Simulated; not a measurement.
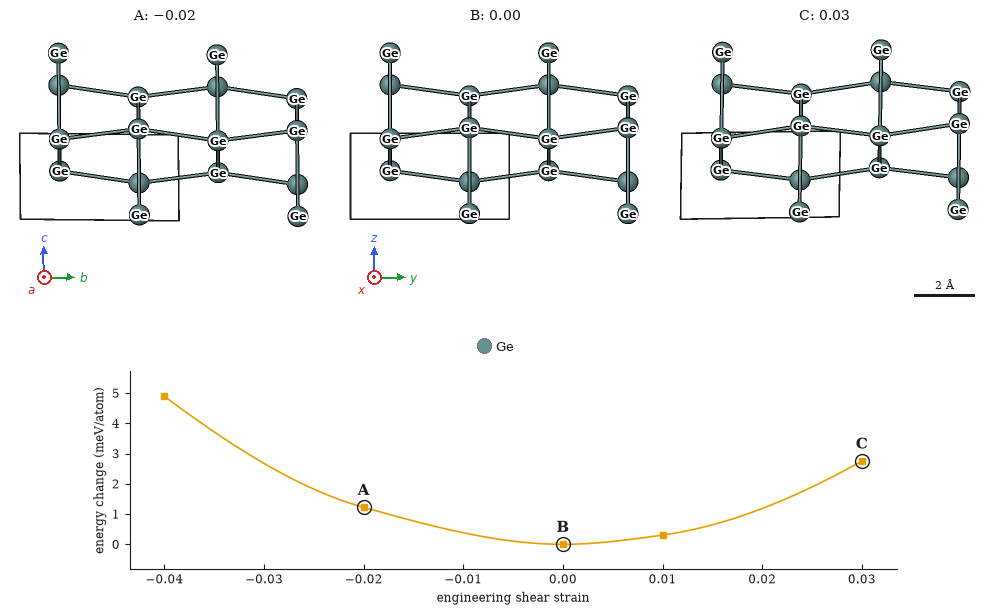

A scan of a crystal of Ge (Imma): the cell is strained in shear in the yz plane, with the atoms kept at their fractional coordinates. x, y and z are the Cartesian axes of the input. The lettered frames are marked on the plot. Style: ball-and-stick. Shown: the conventional cell (2 times the calculation's cell), repeated 2 × 2 × 2 with one cell outlined, along the a axis. Lengths and directions refer to the drawn axes.

Level of theory: DFT r2SCAN, scalar-relativistic, plane waves, PAW. Settings: plane-wave cutoff 500 eV; k-point mesh 20 × 20 × 20; occupations gaussian; smearing width 0.15 eV; no spin polarisation. Energies (free energies at the smearing named) are counted from the cell as listed in its source, which wasn't relaxed.

**What does the scan show?**

The lowest computed point lies at the strain 0.00 (0.00 meV/atom). At the ends of the scan the energy is 4.89 meV/atom (−0.04) and 2.75 meV/atom (0.03). The unrelaxed reference is under a pressure of −1.4 GPa. The distortion takes the space group from Imma to C2/m. At the strain −0.04 the cell of the drawing goes b 5.302 → 5.303 Å, c 2.874 → 2.874 Å, α 90.0° → 92.3°.

Time and hardware: 5 of the runs behind this (r2SCAN single point; inputs of 2 atoms) took 1.7 to 2.7 min of wall time each (median 1.8 min), on one thread of Intel Xeon at 2.5 GHz (Skylake/Cascade Lake) or Intel Xeon at 2.7 GHz. The hosts were shared, and the program was a development build.
